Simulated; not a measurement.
# Run report: LaHf₅Si₆O₂₄, geometry relaxation (part 1 of 4)

System: LaHf₅Si₆O₂₄ (defect cell, 36 atoms in the cell).
Method: DFT PBEsol, scalar-relativistic, plane waves, PAW, spin-polarised.

The structure derives from a Materials Project entry. It belongs to a series of runs on one base structure; here: La_Hf, charge +0, atoms relaxed at the host's cell. Figures and captions count atoms from 1; the log counts them from 0 in places.

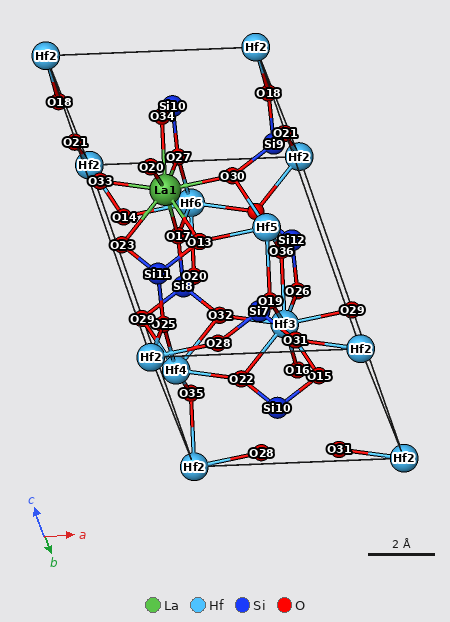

Fig. 1: The input geometry (ball-and-stick view of the cell of the calculation, seen at an oblique angle; atoms are numbered from 1 in the order of the input). An atom can appear more than once, as a periodic image.

**The input**
```yaml
crystal:
  lattice:
    - [0.0, -6.5820233891, 0.0]
    - [-6.5820233891, 0.0, 0.0]
    - [3.2910116945, 3.2910116945, -8.9492009149]
  atoms:
    - { symbol: La, position: [0.3333333333, 0.3333333333, 0.6666666667], spin: 0.111 }
    - { symbol: Hf, position: [1.0, 1.0, 0.0] }
    - { symbol: Hf, position: [0.6666666667, 0.6666666667, 0.3333333333] }
    - { symbol: Hf, position: [0.0833333333, 0.5833333333, 0.1666666667] }
    - { symbol: Hf, position: [0.75, 0.25, 0.5] }
    - { symbol: Hf, position: [0.4166666667, 0.9166666667, 0.8333333333] }
    - { symbol: Si, position: [0.5833333333, 0.0833333333, 0.1666666667] }
    - { symbol: Si, position: [0.25, 0.75, 0.5] }
    - { symbol: Si, position: [0.9166666667, 0.4166666667, 0.8333333333] }
    - { symbol: Si, position: [0.5, 0.5, 0.0] }
    - { symbol: Si, position: [0.1666666667, 0.1666666667, 0.3333333333] }
    - { symbol: Si, position: [0.8333333333, 0.8333333333, 0.6666666667] }
    - { symbol: O, position: [0.4120832949, 0.2272916511, 0.4545833021], spin: 0.111 }
    - { symbol: O, position: [0.0787499615, 0.8939583177, 0.7879166355] }
    - { symbol: O, position: [0.7454166282, 0.5606249844, 0.1212499688] }
    - { symbol: O, position: [0.6439583177, 0.9591666739, 0.2879166355] }
    - { symbol: O, position: [0.3106249844, 0.6258333406, 0.6212499688], spin: 0.111 }
    - { symbol: O, position: [0.9772916511, 0.2925000073, 0.9545833021] }
    - { symbol: O, position: [0.6439583177, 0.3287499615, 0.2879166355] }
    - { symbol: O, position: [0.3106249844, 0.9954166282, 0.6212499688], spin: 0.111 }
    - { symbol: O, position: [0.9772916511, 0.6620832949, 0.9545833021] }
    - { symbol: O, position: [0.3758333406, 0.5606249844, 0.1212499688] }
    - { symbol: O, position: [0.0425000073, 0.2272916511, 0.4545833021], spin: 0.111 }
    - { symbol: O, position: [0.7091666739, 0.8939583177, 0.7879166355] }
    - { symbol: O, position: [0.1060416823, 0.2908333261, 0.2120833645] }
    - { symbol: O, position: [0.7727083489, 0.9574999927, 0.5454166979] }
    - { symbol: O, position: [0.4393750156, 0.6241666594, 0.8787500312], spin: 0.111 }
    - { symbol: O, position: [0.3379167051, 0.0227083489, 0.0454166979] }
    - { symbol: O, position: [0.0045833718, 0.6893750156, 0.3787500312] }
    - { symbol: O, position: [0.6712500385, 0.3560416823, 0.7120833645], spin: 0.111 }
    - { symbol: O, position: [0.7074999927, 0.0227083489, 0.0454166979] }
    - { symbol: O, position: [0.3741666594, 0.6893750156, 0.3787500312] }
    - { symbol: O, position: [0.0408333261, 0.3560416823, 0.7120833645], spin: 0.111 }
    - { symbol: O, position: [0.4393750156, 0.2545833718, 0.8787500312], spin: 0.111 }
    - { symbol: O, position: [0.1060416823, 0.9212500385, 0.2120833645] }
    - { symbol: O, position: [0.7727083489, 0.5879167051, 0.5454166979] }
  host:
    lattice:
      - [-3.2910116945, 3.2910116945, 2.9830669716]
      - [3.2910116945, -3.2910116945, 2.9830669716]
      - [3.2910116945, 3.2910116945, -2.9830669716]
    atoms:
      - { symbol: Hf, position: [0.0, 0.0, 0.0] }
      - { symbol: Hf, position: [0.75, 0.25, 0.5] }
      - { symbol: Si, position: [0.25, 0.75, 0.5] }
      - { symbol: Si, position: [0.5, 0.5, 0.0] }
      - { symbol: O, position: [0.133333403, 0.3181250468, 0.8152083562] }
      - { symbol: O, position: [0.0681250468, 0.7529166906, 0.6847916438] }
      - { symbol: O, position: [0.0681250468, 0.383333403, 0.3152083562] }
      - { symbol: O, position: [0.5029166906, 0.3181250468, 0.1847916438] }
      - { symbol: O, position: [0.6818749532, 0.4970833094, 0.8152083562] }
      - { symbol: O, position: [0.616666597, 0.9318749532, 0.6847916438] }
      - { symbol: O, position: [0.2470833094, 0.9318749532, 0.3152083562] }
      - { symbol: O, position: [0.6818749532, 0.866666597, 0.1847916438] }
basis:
  ecutwfc: 420
  xc_grid: 2
kpoints:
  mp_grid: { grid: [2, 2, 2], shift: [0.0, 0.0, 0.0] }
hamiltonian:
  xc: pbesol
scf:
  occupations: { method: gaussian, width: 0.02 }
  lower_state_search: "off"
output:
  forces: true
  stress: false
  eigenvalues: true
  populations: true
  charged_corrections:
    defect_position: [0.33333333, 0.33333333, 0.66666667]
    epsilon: [[12.0171, 0.0, 0.0], [0.0, 12.0171, 0.0], [0.0, 0.0, 11.9651]]
  write_density: true
  write_potential: true
  elf: true
  volumetric_format: npy
magnetization:
  spin_polarized: true
relax:
  adjacent_minimum: "off"
  f_tol: 0.03
  max_steps: 40
```

Run on 8 threads of Arm Neoverse V1, 24 GiB of memory available, shared host.

Launched with:
```bash
dft run input.yaml --threads 8 --pin off --max-ram 16384MiB --backend cpu --events-out ev --progress --plain --runs-dir out
```

**Log**
```
La: projections on atomic orbitals take those of the free atom [Kr 4d10] 4f0 5s2 5p6 5d1 6s2, of charge +0.00 (hamiltonian.pseudopotentials.projection_atoms); the dataset's partial waves leave at most 1.9e-5 of an orbital's norm unspanned inside its sphere
Engine: dft, aarch64-unknown-linux-gnu
Pseudopotentials: kind: paw
Pseudopotential: La, paw, valence charge 11, recommended cutoff 420 eV (normal), La.paw
Pseudopotential: Hf, paw, valence charge 26, recommended cutoff 420 eV (normal), Hf.paw
Pseudopotential: Si, paw, valence charge 4, recommended cutoff 420 eV (normal), Si.paw
Pseudopotential: O, paw, valence charge 6, recommended cutoff 420 eV (normal), O.paw
Functional definition: PBEsol
  exchange = pbesol_x
  correlation = pbesol_c
Crystal: 36 atoms, lattice volume = 387.707 Å³
Basis set: ecut = 420 eV, 7565 PW (Γ), exchange–correlation on 90×90×144 points (8 copies of the dense FFT grid, shifted against one another)
Bands: 191, of which v1, the nominal top of the filled ones, is band 155 counted from 1 (154 counted from 0)
Symmetry: 8 space group operations
Space group: I-4m2 (ITA 119), of the structure as read, at distance tolerance 7.3e-5 Å
Magnetic group: BNS 119.315 (UNI 975), of the structure as read, at distance tolerance 7.3e-5 Å
k-points: 4 of 8
Non-local potential: La, projectors of the file, l = 0: 3, l = 1: 2, l = 2: 2, l = 3: 3
Non-local potential: Hf, projectors of the file, l = 0: 3, l = 1: 2, l = 2: 2, l = 3: 3
Non-local potential: Si, projectors of the file, l = 0: 2, l = 1: 2, l = 2: 2
Non-local potential: O, projectors of the file, l = 0: 2, l = 1: 2, l = 2: 1
PAW form: soft (Blöchl's): semilocal exchange-correlation on the pseudo side does not see the compensation charge
PAW frozen core: La, regenerated for the run's functional, and the local potential with it (the file was generated under x = pbe(κ = 0.804, μ = 0.2195149727645171), c = pbe(β = 0.06672455060314922))
PAW frozen core: Hf, regenerated for the run's functional, and the local potential with it (the file was generated under x = pbe(κ = 0.804, μ = 0.2195149727645171), c = pbe(β = 0.06672455060314922))
PAW frozen core: Si, regenerated for the run's functional, and the local potential with it (the file was generated under x = pbe(κ = 0.804, μ = 0.2195149727645171), c = pbe(β = 0.06672455060314922))
PAW frozen core: O, regenerated for the run's functional, and the local potential with it (the file was generated under x = pbe(κ = 0.804, μ = 0.2195149727645171), c = pbe(β = 0.06672455060314922))
PAW one-centre angular grid: La, 590 points (default); XC on 64 Gauss nodes
PAW one-centre angular grid: Hf, 590 points (default); XC on 64 Gauss nodes
PAW one-centre angular grid: Si, 110 points (default); XC on 64 Gauss nodes
PAW one-centre angular grid: O, 110 points (default); XC on 64 Gauss nodes
Initial density: superposition of atomic densities (chi_scale 0.1, normalization cell, long waves kept (reshape's long-wave potential 0.22 eV rms))
Starting moments: Σ|m| = 0.999 μB on 9 of 36 sites
Initial wavefunctions: pseudopotential atomic-orbital guess
Functional: x = pbesol(κ = 0.804, μ = 0.12345679012345678), c = pbesol(β = 0.046)
SCF iter   1: F=—  HF=-101415.458636 eV  |F-HF|=—  |Δ(HF+E_count)|=         —  Δρ=5.32e-2 (↑5.30e-2 ↓5.32e-2)  dr2=8.28e1  dr2_m=3.96e-2  M=0.751 μB ∫|m|=0.829 μB  β_m=0.30  ethr=3.10e-3  ⟨swp⟩=6.0  Hψ=5173  notcnv=0  defer=118
preconditioner: auto → Kerker (q_TF=auto, 2.627 Å⁻¹)  [metal: Δε(μ)=0.010 eV  Ē_g=14.953 eV  σ=0.020 eV  W_gap=0.27  n_scr=110 (ndim 8)  ℏωp=30.9 eV  f_vac=0.000  D(μ)=18.93/eV (n_scr^D=164)]
spin=Collinear: Kerker preconditioning applied to the charge; magnetization (m = ρ↑ − ρ↓) channel mixes plain (no charge-response kernel on spin).
SCF iter   2: F=—  HF=-101404.318602 eV  |F-HF|=—  |Δ(HF+E_count)|=    1.11e1  Δρ=3.78e-2 (↑3.78e-2 ↓3.76e-2)  dr2=4.41e1  dr2_m=5.34e-2  M=0.995 μB ∫|m|=1.062 μB  β_m=0.30  ethr=3.10e-3  ⟨swp⟩=3.0  Hψ=3042  notcnv=0  defer=234
preconditioner: auto → Resta (q_TF=auto, 2.627 Å⁻¹)  ε∞=5.3  [insulator: Δε(μ)=0.069 eV  Ē_g=14.878 eV  σ=0.020 eV  W_gap=0.98  n_scr=110 (ndim 8)  ℏωp=30.9 eV  f_vac=0.000  D(μ)=0.98/eV (n_scr^D=0)  ε∞_Penn≈5.3]
spin=Collinear: Resta preconditioning applied to the charge; magnetization (m = ρ↑ − ρ↓) channel mixes plain (no charge-response kernel on spin).
SCF iter   3: F=—  HF=-101390.849499 eV  |F-HF|=—  |Δ(HF+E_count)|=    1.35e1  Δρ=1.18e-2 (↑1.18e-2 ↓1.16e-2)  dr2=4.50e0  dr2_m=3.58e-2  M=1.000 μB ∫|m|=1.071 μB  β_m=0.30  ethr=3.10e-3  ⟨swp⟩=5.0  Hψ=2725  notcnv=0  defer=234
SCF iter   4: F=—  HF=-101389.551380 eV  |F-HF|=—  |Δ(HF+E_count)|=    1.30e0  Δρ=8.84e-3 (↑8.73e-3 ↓8.84e-3)  dr2=7.49e-1  dr2_m=2.10e-2  M=1.000 μB ∫|m|=1.076 μB  β_m=0.30  ethr=1.45e-3  ⟨swp⟩=3.0  Hψ=2706  notcnv=0  defer=240
SCF iter   5: F=—  HF=-101389.930840 eV  |F-HF|=—  |Δ(HF+E_count)|=   3.79e-1  Δρ=3.52e-3 (↑3.52e-3 ↓3.37e-3)  dr2=1.40e-1  dr2_m=1.15e-2  M=1.000 μB ∫|m|=1.081 μB  β_m=0.30  ethr=2.42e-4  ⟨swp⟩=2.5  Hψ=2592  notcnv=0  defer=240
SCF iter   6: F=—  HF=-101389.900323 eV  |F-HF|=—  |Δ(HF+E_count)|=   3.05e-2  Δρ=2.41e-3 (↑2.41e-3 ↓2.25e-3)  dr2=5.47e-2  dr2_m=6.30e-3  M=1.000 μB ∫|m|=1.086 μB  β_m=0.30  ethr=4.54e-5  ⟨swp⟩=2.6  Hψ=2582  notcnv=0  defer=240
SCF iter   7: F=—  HF=-101389.869960 eV  |F-HF|=—  |Δ(HF+E_count)|=   3.04e-2  Δρ=1.51e-3 (↑1.49e-3 ↓1.51e-3)  dr2=7.26e-3  dr2_m=3.50e-3  M=1.000 μB ∫|m|=1.090 μB  β_m=0.30  ethr=1.77e-5  ⟨swp⟩=3.0  Hψ=2593  notcnv=0  defer=240
Mixer restart at iter 7: flushing history
spin-set hold released at iteration 7 (site moments contracting): the magnetisation degrees of freedom join the quasi-Newton model from the next iteration; the mixer history was flushed
SCF iter   8: F=—  HF=-101389.878627 eV  |F-HF|=—  |Δ(HF+E_count)|=   8.67e-3  Δρ=1.20e-3 (↑1.17e-3 ↓1.20e-3)  dr2=5.64e-3  dr2_m=2.06e-3  M=1.000 μB ∫|m|=1.093 μB  β_m=0.60  ethr=2.35e-6  ⟨swp⟩=2.0  Hψ=2378  notcnv=0  defer=240
SCF iter   9: F=—  HF=-101389.890638 eV  |F-HF|=—  |Δ(HF+E_count)|=   1.20e-2  Δρ=2.61e-4 (↑2.61e-4 ↓2.45e-4)  dr2=3.71e-4  dr2_m=1.00e-4  M=1.000 μB ∫|m|=1.101 μB  β_m=0.59  ethr=1.83e-6  ⟨swp⟩=2.0  Hψ=2570  notcnv=0  defer=240
SCF iter  10: F=—  HF=-101389.889788 eV  |F-HF|=—  |Δ(HF+E_count)|=   8.50e-4  Δρ=1.19e-4 (↑1.19e-4 ↓1.16e-4)  dr2=1.48e-4  dr2_m=3.14e-6  M=1.000 μB ∫|m|=1.103 μB  β_m=0.64  ethr=1.20e-7  ⟨swp⟩=2.0  Hψ=2522  notcnv=0  defer=240
SCF iter  11: F=—  HF=-101389.889847 eV  |F-HF|=—  |Δ(HF+E_count)|=   5.89e-5  Δρ=4.49e-5 (↑4.28e-5 ↓4.49e-5)  dr2=2.70e-5  dr2_m=1.11e-6  M=1.000 μB ∫|m|=1.103 μB  β_m=0.67  ethr=4.78e-8  ⟨swp⟩=2.0  Hψ=2510  notcnv=0  defer=240
iter 12 did not close the SCF: its close was put off for a magnetic moment that had not settled (scf_convergence_deferred on its scf_iter line)
SCF iter  12: F=-101389.889861 eV  HF=-101389.889858 eV  |F-HF|=2.40e-6  |Δ(HF+E_count)|=   1.15e-5  Δρ=2.08e-5 (↑2.08e-5 ↓1.80e-5)  dr2=4.98e-6  dr2_m=4.67e-7  M=1.000 μB ∫|m|=1.103 μB  β_m=0.84  ethr=7.28e-9  ⟨swp⟩=18.2  Hψ=16529  notcnv=0
SCF iter  13: F=-101389.889861 eV  HF=-101389.889862 eV  |F-HF|=6.30e-7  |Δ(HF+E_count)|=   3.52e-6  Δρ=1.15e-5 (↑7.16e-6 ↓1.15e-5)  dr2=1.31e-6  dr2_m=2.63e-8  M=1.000 μB ∫|m|=1.103 μB  ethr=1.61e-9  ⟨swp⟩=7.2  Hψ=10989  notcnv=0
SCF 1 converged in 13 iterations: F = -101389.889861 eV  dr2 = 1.31e-6
  greatest PAW one-centre occupation: 0.999 electrons in one spin orbital (limit 2), on the Hf atom at site 5 (counted from 0), in its partial waves of l = 3
relax step   1: F+E_penalty+E_count = -101389.88986125 eV  Δ(F+E_penalty+E_count) = +0.000e0 eV  max|allowed force component| = 3.926e0 eV/Å  Δτ_max = 0.0000 Å  (13 SCF iters, dr2 threshold 2.25e-5 eV, accepted)
Initial density: handed on by an earlier stage of this run
Starting moments: Σ|m| = 0.999 μB on 9 of 36 sites; this step starts from the density that it was given
Initial wavefunctions: those handed on with the density
iter 1 solved again at ethr=1.81e-4 eV; its pass at ethr=3.10e-3 eV (dr2=5.59e-1 eV) is discarded
SCF iter   1: F=—  HF=-101391.621327 eV  |F-HF|=—  |Δ(HF+E_count)|=         —  Δρ=8.27e-3 (↑8.22e-3 ↓8.27e-3)  dr2=5.58e-1  dr2_m=2.07e-2  M=1.000 μB ∫|m|=1.106 μB  β_m=0.30  ethr=1.81e-4  ⟨swp⟩=1.0  Hψ=6139  notcnv=0  defer=240
preconditioner: auto → Resta (q_TF=auto, 2.627 Å⁻¹)  ε∞=4.6  [insulator: Δε(μ)=0.288 eV  Ē_g=17.193 eV  σ=0.020 eV  W_gap=1.00  n_scr=110 (ndim 8)  ℏωp=32.6 eV  f_vac=0.035  D(μ)=0.00/eV (n_scr^D=0)  ε∞_Penn≈4.6]
spin=Collinear: Resta preconditioning applied to the charge; magnetization (m = ρ↑ − ρ↓) channel mixes plain (no charge-response kernel on spin).
SCF iter   2: F=—  HF=-101391.548853 eV  |F-HF|=—  |Δ(HF+E_count)|=   7.25e-2  Δρ=5.88e-3 (↑5.78e-3 ↓5.88e-3)  dr2=2.70e-1  dr2_m=1.08e-2  M=1.000 μB ∫|m|=1.108 μB  β_m=0.63  ethr=1.81e-4  ⟨swp⟩=2.2  Hψ=1315  notcnv=0  defer=240
SCF iter   3: F=—  HF=-101391.495735 eV  |F-HF|=—  |Δ(HF+E_count)|=   5.31e-2  Δρ=9.84e-4 (↑9.26e-4 ↓9.84e-4)  dr2=1.12e-2  dr2_m=1.62e-4  M=1.000 μB ∫|m|=1.110 μB  β_m=0.66  ethr=8.73e-5  ⟨swp⟩=3.0  Hψ=2539  notcnv=0  defer=251
SCF iter   4: F=—  HF=-101391.494240 eV  |F-HF|=—  |Δ(HF+E_count)|=   1.49e-3  Δρ=4.67e-4 (↑3.50e-4 ↓4.67e-4)  dr2=2.34e-3  dr2_m=3.61e-5  M=1.000 μB ∫|m|=1.112 μB  β_m=0.67  ethr=3.61e-6  ⟨swp⟩=2.0  Hψ=2599  notcnv=0  defer=254
SCF iter   5: F=—  HF=-101391.493994 eV  |F-HF|=—  |Δ(HF+E_count)|=   2.46e-4  Δρ=1.65e-4 (↑1.47e-4 ↓1.65e-4)  dr2=3.66e-4  dr2_m=2.44e-6  M=1.000 μB ∫|m|=1.112 μB  β_m=0.67  ethr=7.58e-7  ⟨swp⟩=2.0  Hψ=2343  notcnv=0  defer=254
iter 6 did not close the SCF: its close was put off for a magnetic moment that had not settled (scf_convergence_deferred on its scf_iter line)
SCF iter   6: F=-101391.493981 eV  HF=-101391.493989 eV  |F-HF|=7.24e-6  |Δ(HF+E_count)|=   5.21e-6  Δρ=7.08e-5 (↑5.77e-5 ↓7.08e-5)  dr2=5.94e-5  dr2_m=1.32e-6  M=1.000 μB ∫|m|=1.112 μB  β_m=0.76  ethr=3.24e-8  ⟨swp⟩=15.6  Hψ=14515  notcnv=0
SCF iter   7: F=-101391.493999 eV  HF=-101391.493999 eV  |F-HF|=1.31e-7  |Δ(HF+E_count)|=   1.02e-5  Δρ=1.55e-5 (↑1.55e-5 ↓1.55e-5)  dr2=3.90e-6  dr2_m=1.08e-8  M=1.000 μB ∫|m|=1.112 μB  ethr=1.92e-8  ⟨swp⟩=9.0  Hψ=12183  notcnv=0
SCF 2 converged in 7 iterations: F = -101391.493999 eV  dr2 = 3.90e-6
[... from here on the iterations of each SCF are left out, up to the last one ...]
relax step   2: F+E_penalty+E_count = -101391.49399896 eV  Δ(F+E_penalty+E_count) = -1.604e0 eV  max|allowed force component| = 1.013e0 eV/Å  Δτ_max = 0.1910 Å  (7 SCF iters, dr2 threshold 1.00e-4 eV, accepted)
preconditioner: auto → Resta (q_TF=auto, 2.627 Å⁻¹)  ε∞=4.6  [insulator: Δε(μ)=0.338 eV  Ē_g=17.107 eV  σ=0.020 eV  W_gap=1.00  n_scr=110 (ndim 8)  ℏωp=32.6 eV  f_vac=0.032  D(μ)=0.00/eV (n_scr^D=0)  ε∞_Penn≈4.6]
spin=Collinear: Resta preconditioning applied to the charge; magnetization (m = ρ↑ − ρ↓) channel mixes plain (no charge-response kernel on spin).
SCF 3 converged in 5 iterations: F = -101391.701732 eV  dr2 = 3.38e-5
relax step   3: F+E_penalty+E_count = -101391.70173244 eV  Δ(F+E_penalty+E_count) = -2.077e-1 eV  max|allowed force component| = 4.383e-1 eV/Å  Δτ_max = 0.0424 Å  (5 SCF iters, dr2 threshold 6.42e-5 eV, accepted)
preconditioner: auto → Resta (q_TF=auto, 2.627 Å⁻¹)  ε∞=4.6  [insulator: Δε(μ)=0.350 eV  Ē_g=17.072 eV  σ=0.020 eV  W_gap=1.00  n_scr=110 (ndim 8)  ℏωp=32.6 eV  f_vac=0.033  D(μ)=0.00/eV (n_scr^D=0)  ε∞_Penn≈4.6]
spin=Collinear: Resta preconditioning applied to the charge; magnetization (m = ρ↑ − ρ↓) channel mixes plain (no charge-response kernel on spin).
SCF 4 converged in 6 iterations: F = -101391.716217 eV  dr2 = 1.35e-6
```

Cost: the PBEsol relaxation behind this (36 atoms in its input) took 61 s (wall time) on 8 threads of Arm Neoverse V1. The machine was shared, and the program was a development build.
